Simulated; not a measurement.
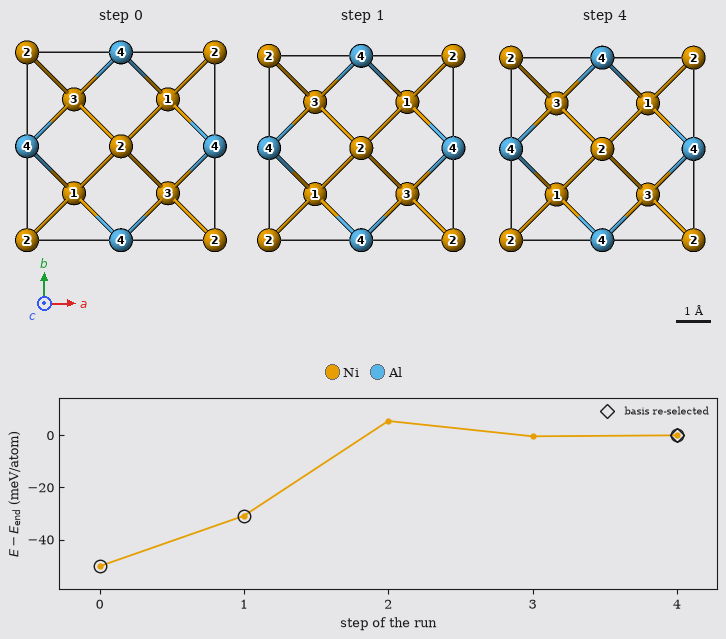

Frames of a relaxation of solid AlNi₃ (set up in Fm-3m), marked on the history of the run. A ball-and-stick model of the conventional cell (4 times the calculation's cell), seen along the c axis. Lengths and directions refer to the drawn axes.

The run lets cell and atoms move.

All numbers below come from an electronic-structure code, Kohn-Sham DFT of a periodic cell, PBEsol, built-in PAW.

Input
```yaml
crystal:
  lattice:
    - [0.0, 2.8018887551, 2.8018887551]
    - [2.8018887551, 0.0, 2.8018887551]
    - [2.8018887551, 2.8018887551, 0.0]
  atoms:
    - { symbol: Ni, position: [0.75, 0.75, 0.75], spin: 1.0 }
    - { symbol: Ni, position: [0.0, 0.0, 0.0], spin: 1.0 }
    - { symbol: Ni, position: [0.25, 0.25, 0.25], spin: 1.0 }
    - { symbol: Al, position: [0.5, 0.5, 0.5] }
hamiltonian:
  xc: pbesol
  pseudopotentials: { kind: paw }
magnetization:
  spin_polarized: true
kpoints:
  mp_grid: { grid: [8, 8, 8] }
scf:
  occupations: { method: fermi_dirac, width: 0.05 }
output:
  forces: true
  stress: true
  eigenvalues: true
relax:
  f_tol: 0.01
  max_steps: 40
  cell: { stress_tol: 0.05, p_target: 20.0 }
```

Command:
```bash
dft run input.yaml --threads 2 --pin off --max-ram 5632MiB --backend cpu --events-out ev --progress --plain --runs-dir out
```

What happens along the run?

The atoms keep their places relative to the cell (all moves are under 0.005 Å). Cell: a = b = c 5.604 → 5.445 Å (−2.8 %). Volume −8.3 %. Some distances before and after: Ni1–Al4 2.427 → 2.358 Å, Ni1–Ni2 2.427 → 2.358 Å. The space group stays Fm-3m (No. 225). The energy rises by 50.2 meV per atom in 3 accepted moves (4 points after the start). With the target pressure of 20 GPa, the enthalpy E + pV changes by −63.3 meV per atom. All forces vanish by symmetry, so only the cell relaxes. Pressure: −0.72 GPa at the start and 20.02 GPa at the end. At 1 point the geometry stayed and the basis and grid were re-selected for the new cell (energy shift of 0.4 meV per atom at most each time). The program noted that the starting moments weren't kept. Energy changes below include the shifts from bases selected anew. From step 0 to 1: volume −5.4 %, energy +19.3 meV per atom. From step 1 to 4: volume −3.0 %, energy +30.9 meV per atom.

| step | E − E(0), meV/atom | pressure, GPa | volume, Å³/atom | note |
| --- | --- | --- | --- | --- |
| 0 | 0.00 | -0.72 | 10.998 |  |
| 1 | 19.34 | 11.82 | 10.400 |  |
| 2 | 55.70 | 21.31 | 10.044 |  |
| 3 | 49.82 | 20.00 | 10.089 |  |
| 4 | 50.20 | 20.02 | 10.089 | same geometry, new basis |

The PBEsol cell relaxation behind this (4 atoms in its input) took 17 s (wall time) on 2 threads of Arm Neoverse V2, with a peak memory of 0.38 GiB. The host was shared, and the program was a development build.
